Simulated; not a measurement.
## Electronic structure of TiCo in real space

The calculation's input:

```
crystal:
  lattice:
    - [2.9385037636, 0.0, 0.0]
    - [0.0, 2.9385037636, 0.0]
    - [0.0, 0.0, 2.9385037636]
  atoms:
    - { symbol: Ti, position: [0.0, -0.0680618492, 0.0] }
    - { symbol: Co, position: [0.5, 0.5552815199, 0.5], spin: 0.75 }
basis:
  ecutwfc: 420
kpoints:
  mp_grid: { grid: [20, 20, 20] }
hamiltonian:
  xc: pbesol
scf:
  occupations: { method: gaussian, width: 0.15 }
output:
  forces: true
  stress: true
  eigenvalues: true
  populations: true
  write_density: true
  write_potential: true
  elf: true
  volumetric_format: npy
magnetization:
  spin_polarized: true
```

Run with:

```sh
dft run input.yaml --threads 2 --pin off --max-ram 5120MiB --backend cpu --events-out ev --progress --plain --runs-dir out
```

Below, planes, directions and counts refer to the conventional cell (a = 2.94 Å, b = 2.94 Å, c = 2.94 Å, α = 90.00°, β = 90.00°, γ = 90.00°).

Space group P4mm; a cell that goes back to a database of computed crystals (as listed there, or changed since), not necessarily the ambient phase; not relaxed (largest force 1.5 eV/Å); computed pressure about 6 GPa in this cell; spin-polarised.

All numbers below come from an electronic-structure code, DFT PBEsol, scalar-relativistic, plane waves, PAW.

In a PAW calculation such maps are meaningful between the atoms, not at the nuclei.

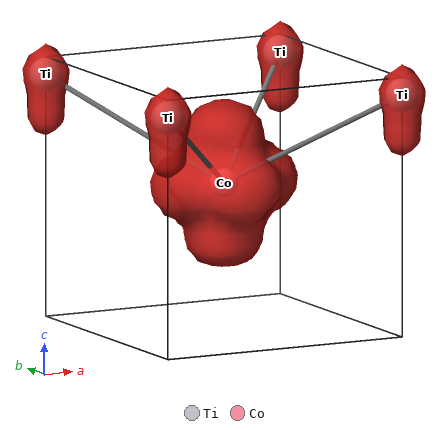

Figure 1. Isosurface of the spin density at +0.03 e/Å³ (red), seen at an oblique angle. Sticks mark near contacts.

### Where is the spin, and how is it ordered?

The largest spin moments sit on Co: +0.3 μB in one cell of 2 atoms: parallel main moments, as they must be, since the calculation's own cell holds one magnetic site. The cell of the calculation (2 atoms) carries 0.4 μB of net spin moment.

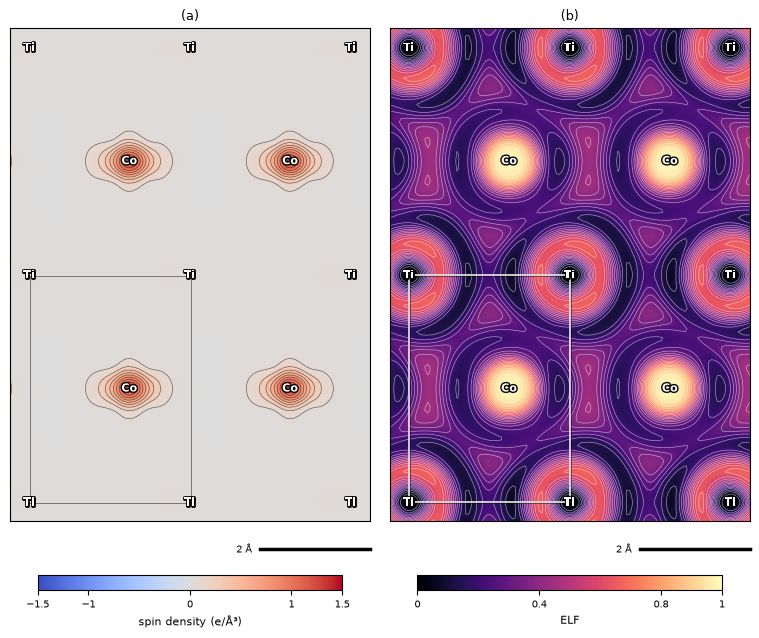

Figure 2. (a) magnetisation density (up minus down); (b) electron localisation function on the (11̄0) plane of the conventional cell.

### Interpret the plot.

- The section cuts through Ti and Co sites.
- Ti–Co (2.35 Å): the ELF is about 0.25 at the midpoint: no shared electron pair shows on this line.
- The features right at Ti and Co lie inside the PAW spheres, where the map follows smoothed inner orbitals and isn't to be read closely.

### Does the calculation give a band gap?

It is gapless in this calculation (a metal or semimetal).

Time and hardware: the PBEsol single point behind this (2 atoms in its input) needed 36 s of wall time on 2 threads of Intel Xeon 6975P-C (Granite Rapids), with a peak memory of 1 GiB. The host was shared with other jobs. The program was a development build.
